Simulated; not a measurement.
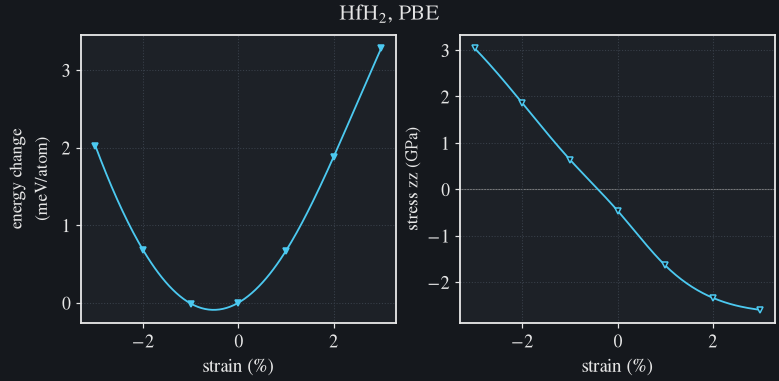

Plotted: energy change and stress zz against strain for HfH₂, space group I4/mmm (No. 139).

Cell as given: a = 3.491 Å, b = 3.491 Å, c = 4.308 Å, α = 90.00°, β = 90.00°, γ = 90.00°; 6 atoms.

Calculation: energy, stress and cell of a relaxed crystal along a series of strains, atoms and what the cell freedom names relaxed within the symmetry; stress is positive in compression; plane waves with PAW datasets, Γ-centred k mesh; energies extrapolated to zero smearing. Level: PBE, no spin polarisation.

```
       setting                              value
   wave cutoff                             420 eV
        k mesh                            10×10×8
   occupations                           Gaussian
smearing width                             0.1 eV
   strain kind                   uniaxial along c
  cell freedom  lengths a and b free, angles held
```

The numbers behind the figure:

```
strain (%)  energy change (meV/atom)  stress zz (GPa)
        -3                      2.02             3.04
        -2                      0.68             1.86
        -1                     -0.01             0.64
         0                      0.00            -0.46
         1                      0.67            -1.64
         2                      1.88            -2.34
         3                      3.28            -2.60
```

Note: given cell holds a small stress on this mesh.

Wall time of the runs with 6 atoms in the input: PBE single point, 9.5 s; PBE cell relaxation (6 runs), 38 to 59 s each. They ran on one thread (processor not recorded). Launch command of the longest: `dft run input.yaml --threads 1 --pin off --max-ram 1331MiB --backend cpu --events-out ev --progress --plain --runs-dir out`. This isn't a like-for-like benchmark. The program was a development build.
